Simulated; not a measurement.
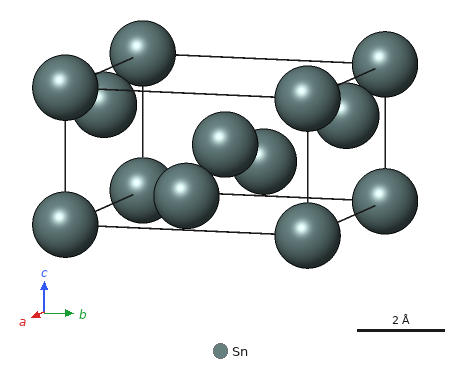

Reference structure: a symmetric starting cell of Sn. The picture is a spheres-only view of the conventional cell (2 times the calculation's cell), seen slightly off an axis. Lengths and directions refer to the drawn axes.

Method: DFT r2SCAN, scalar-relativistic, plane waves, PAW. Settings: plane-wave cutoff 500 eV; k-point mesh 14 × 14 × 14; occupations gaussian; smearing width 0.1 eV; no spin polarisation.

Change: The cell is strained by −3.2 % along c and +5.8 % across it (volume +8.5 %), the atoms keeping their fractional coordinates. No relaxation follows. The starting cell wasn't computed here and needn't be at equilibrium, so the pressure needn't be due to the change alone.

Input file:
```yaml
crystal:
  lattice:
    - [-3.1118740593, 3.1118740593, 1.5487800391]
    - [3.1118740593, -3.1118740593, 1.5487800391]
    - [3.1118740593, 3.1118740593, -1.5487800391]
  atoms:
    - { symbol: Sn, position: [0.75, 0.25, 0.5] }
    - { symbol: Sn, position: [0.0, 0.0, 0.0] }
basis:
  ecutwfc: 500
kpoints:
  mp_grid: { grid: [14, 14, 14] }
hamiltonian:
  xc: r2scan
scf:
  occupations: { method: gaussian, width: 0.1 }
output:
  forces: true
  stress: true
  eigenvalues: true
```

Run as
```bash
dft run input.yaml --threads 1 --pin off --max-ram 1331MiB --backend cpu --events-out ev --progress --plain --runs-dir out
```

Predict the response.

Among the bonded contacts that change: Sn–Sn 3.047 → 3.207 Å, Sn–Sn 3.199 → 3.098 Å. The space group stays I4_1/amd (No. 141). The pressure is −3.3 GPa (not all of it need come from the change, since the unchanged cell can be under pressure at this level too). The principal stresses (compression positive) are −0.3 GPa along c and −4.8 GPa across it. All forces vanish by symmetry.

Drawn alike, the variant:

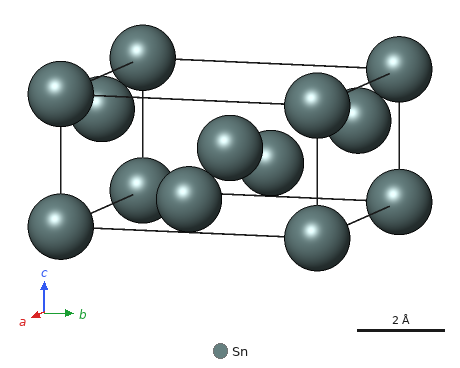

Run time: the r2SCAN single point behind this (2 atoms in its input) took 64 s of wall time on one thread (processor not recorded). The program was a development build.
